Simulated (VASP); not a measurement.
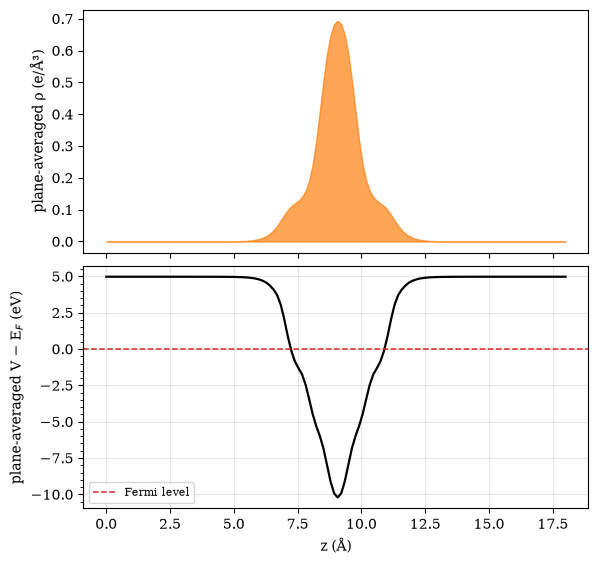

InAs (slab). Plane average of the electrostatic potential (local pseudopotential plus Hartree) felt by an electron and of the valence electron density across the slab.

Theory: VASP 6.6.1, Kohn-Sham DFT of a periodic cell, PBEsol, VASP PAW PBE potentials, recommended.

Core electrons are frozen (PAW), and the valence fields are smoothed inside the atomic spheres.

```
CELL_PARAMETERS angstrom
6.03600 0.00000 0.00000
0.00000 4.26810 0.00000
0.00000 0.00000 18.13405
ATOMIC_POSITIONS crystal
In 0.53585 0.50000 0.48242
In 0.03585 0.00000 0.51758
As 0.71415 0.00000 0.42340
As 0.21415 0.50000 0.57660
```

Question: How far above the Fermi level of the calculation is the vacuum level?

Answer: 5.0 eV. The slab has a gap, so where the Fermi level lies in it, or at its edge, is a convention, and this isn't a work function in the metallic sense.

Question: How thick is the slab, and how wide the vacuum?

Answer: The outermost nuclei are 2.8 Å apart, in 4 atomic planes; the rest of the cell's height, 15.4 Å, is vacuum.

Time and hardware: the VASP run behind this took 95 s (wall time) on 8 MPI ranks of AMD EPYC 7R13 (Zen 3). Launch command: `mpirun -np 8 vasp_std > vasp.out`. The host was shared, so the time is rough.
